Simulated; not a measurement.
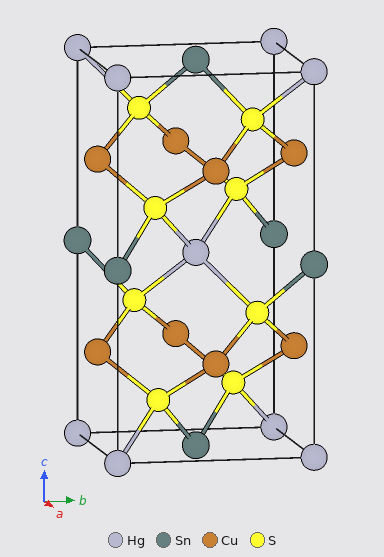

A ball-and-stick rendering, viewed slightly off an axis. The parallelepiped is the conventional unit cell. Cell: a = 5.51 Å, b = 5.51 Å, c = 10.73 Å, α = 90.00°, β = 90.00°, γ = 90.00°.

The initial geometry was a structure as deposited in the Crystallography Open Database, scaled to 96.4 % of the listed volume. The atoms were relaxed in a fixed cell with DFT, PAW plane waves, r2SCAN+U.

What can be read from this drawing?

The material is Cu2SnHgS4. Space group I-42m (No. 121), lattice body-centred tetragonal. There are 16 atoms in the cell: 4 Cu, 2 Sn, 2 Hg, 8 S. Each Hg is bonded to four S in a tetrahedral arrangement at about 2.5 Å. Around each Sn lie four S in a distorted tetrahedral arrangement at about 2.4 Å. Each Cu is bonded to four S in a distorted tetrahedral arrangement at about 2.3 Å. S is coordinated by two Cu, one Hg and one Sn in a distorted tetrahedral arrangement (about 2.3 Å to Cu, 2.5 Å to Hg, 2.4 Å to Sn). The bonds build a three-dimensional framework.

Level of theory: DFT, PAW plane waves, r2SCAN+U. Settings were wavefunction cutoff 500 eV, k-points about 0.27 Å⁻¹ apart, Fermi-Dirac smearing of 0.013 eV, U_eff = 5.26 eV on Cu d, no spin polarisation.

Is it conducting or gapped at this level?

A semiconductor at this level, with a gap of 0.54 eV on the k-mesh.

What are the atomic charges by Bader's partition?

Cu +0.48 e; Sn +1.57 e; Hg +0.58 e; S -0.78 e.

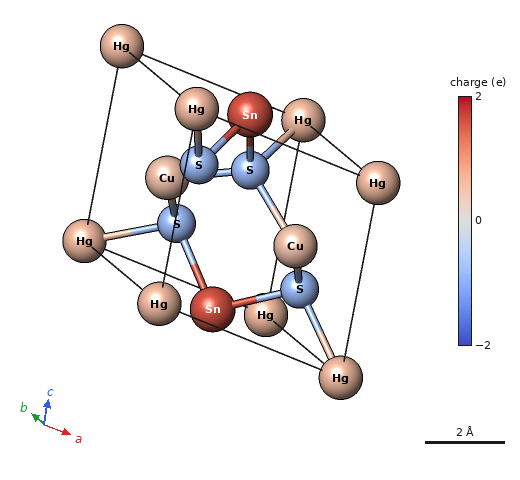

The atoms coloured by those charges. The run's cell of 8 atoms is drawn in a reduced setting, so axes and origin can differ from the first picture.

Does the calculation find this structure at rest?

No. All forces vanish to within 0.01 eV/Å. The pressure is 4.3 GPa, so the cell would expand.

Run time: the run behind this (8 atoms in its input) took 1.7 min on 2 threads of Intel Xeon 6975P-C (Granite Rapids), with a peak memory of 1.4 GiB. Command: `dft run input.yaml --threads 2 --pin off --max-ram 3584MiB --backend cpu --events-out ev --progress --plain --runs-dir out`. The host was shared, so the time is rough. The program was a development build.
